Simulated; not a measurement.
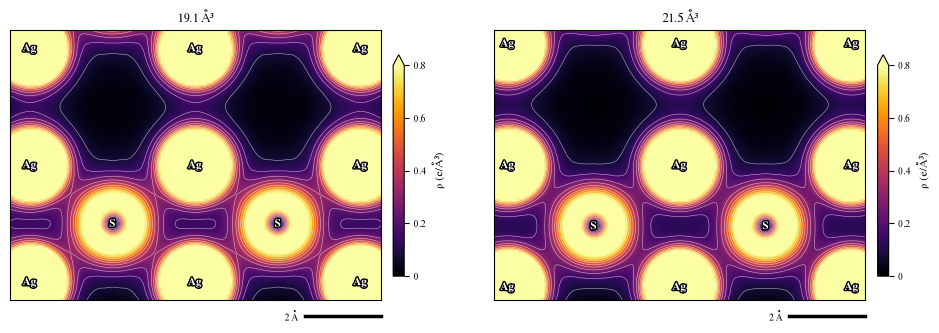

Ag$_{2}$S. The valence electron density of cells scaled evenly to different volumes (given per atom above each panel), on the (011̄) plane of each (indices in the axes of the cell below), at one length scale and on one colour scale.

A structure from a database of computed crystals, not necessarily the ambient phase.

Computed with an electronic-structure code, Kohn-Sham DFT of a periodic cell, PBE, built-in PAW.

The largest cell:

```cif
data_structure
_symmetry_space_group_name_H-M 'P 1'
_symmetry_Int_Tables_number 1
_cell_length_a 4.5046
_cell_length_b 4.5046
_cell_length_c 4.5046
_cell_angle_alpha 60.000
_cell_angle_beta 60.000
_cell_angle_gamma 60.000
_cell_volume 64.63
loop_
_atom_site_label
_atom_site_type_symbol
_atom_site_fract_x
_atom_site_fract_y
_atom_site_fract_z
_atom_site_occupancy
Ag1 Ag 0.25000 0.25000 0.25000 1
Ag2 Ag 0.75000 0.75000 0.75000 1
S1 S 0.00000 0.00000 0.00000 1
```

| volume (Å³/atom) | Ag–S contact in the plane (Å) | ρ at its midpoint (e/Å³) | pressure (GPa) | 
| --- | --- | --- | --- |
| 19.11 | 2.650 | 0.319 | 4.2 | 
| 20.33 | 2.705 | ? | ? | 
| 21.54 | 2.759 | 0.259 | −3.5 | 

**Estimate the missing row, and compare with the calculation.**

Over the known rows ln ρ falls by 1.91 per Å of Ag–S distance (the line through the two), which gives 0.287 e/Å³ at 2.705 Å; the calculation gives 0.286 e/Å³. For the pressure, a straight line in volume between the neighbouring rows gives 0.3 GPa; the calculation gives −0.3, lower because pressure rises ever faster on compression.

Timing: 3 timed runs behind this (PBE single point; inputs of 3 atoms) took 2.9 to 3.9 s of wall time each, on one thread of Intel Xeon at 2.3 GHz. Launch command: `dft run input.yaml --threads 1 --pin off --max-ram 3584MiB --backend cpu --events-out ev --progress --plain --runs-dir out`. The hosts were shared, so the times are rough. The program was a development build.
